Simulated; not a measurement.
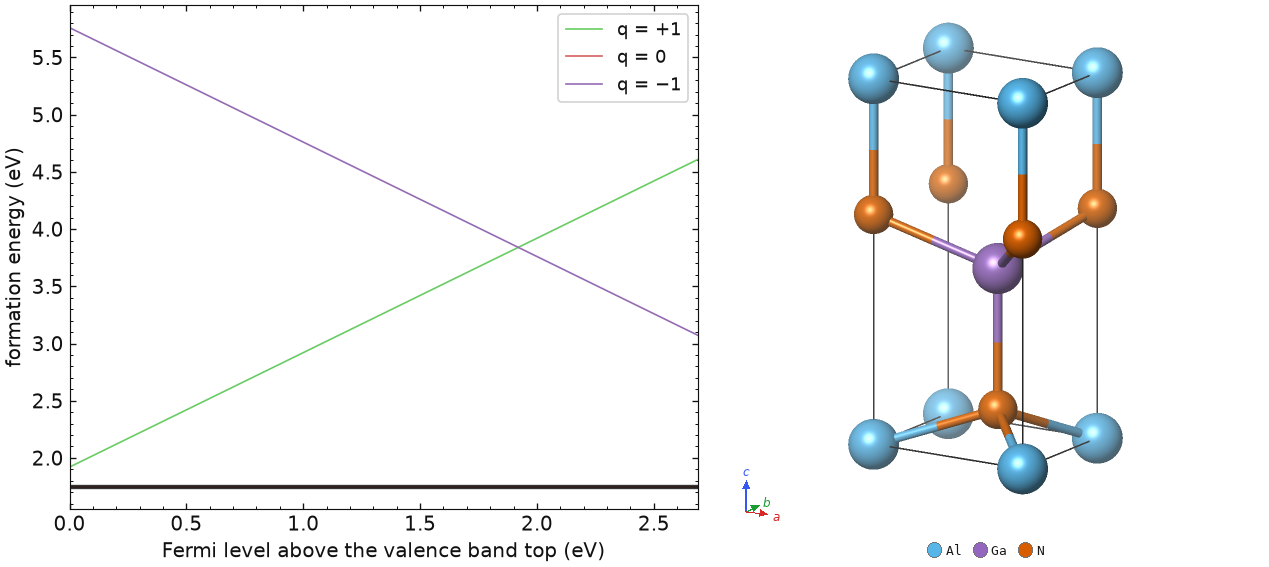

Figure. Formation energy of each charge state against the Fermi level for substitution (removed Ga, added In) in AlGaN₂. The thick line follows the lowest charge state; the axis spans the host's computed gap. The cell is drawn beside the plot.

Charge 0 is the lowest at every Fermi level in the gap, so no transition level lies inside it. The lowest state is 0 at the valence band top, 0 at mid-gap and 0 at the conduction band bottom, 2.69 eV higher. With the Fermi level at mid-gap the formation energy is 1.8 eV against the elements' standard states.

Calculation: charge states of a point defect in a periodic supercell, each relaxed, energies over the elements' standard states with the Fermi level at the host's valence band top, point-charge and potential alignment terms added, no band filling term, levels over that top; plane waves with PAW datasets; energies extrapolated to zero smearing. Level: PBE, allowed.

host atoms in supercell 36; wave cutoff 420 eV; k mesh 2×2×2; occupations Gaussian; smearing width 0.01 eV; k shift (0.5, 0.5, 0.5) (mesh steps); start displacement 0 Å; defect kind substitution; removed element Ga; added element In; defect place (0.6667, 0.3333, 0.4973) (fraction of the host cell vector); host gap 2.687 eV; static dielectric xx yy zz (9.31, 9.31, 10.51).

Cell as given: a = 3.172 Å, b = 3.172 Å, c = 5.143 Å, α = 90.00°, β = 90.00°, γ = 120.00°; 4 atoms.

Keep in mind: a crossing between the sampled k points may be missed; bands overlap; charged cell in a neutralising background; coarse k mesh; fractional moment from partly filled bands; narrow smearing for a metal; potential alignment in doubt; small supercell; starting moments lost; symmetry that the supercell leaves at the site kept.

Wall-clock times with 36 atoms in the input: PBE single point, 8.2 s; PBE relaxation (3 runs), 31 to 60 s each. They ran on 4 threads of Arm Neoverse V1. Launch command: `dft run input.yaml --threads 4 --pin off --max-ram 6144MiB --backend cpu --events-out ev --progress --plain --runs-dir out`. Each time covers all that its run computed. The machines were shared with other jobs. The program was a development build.
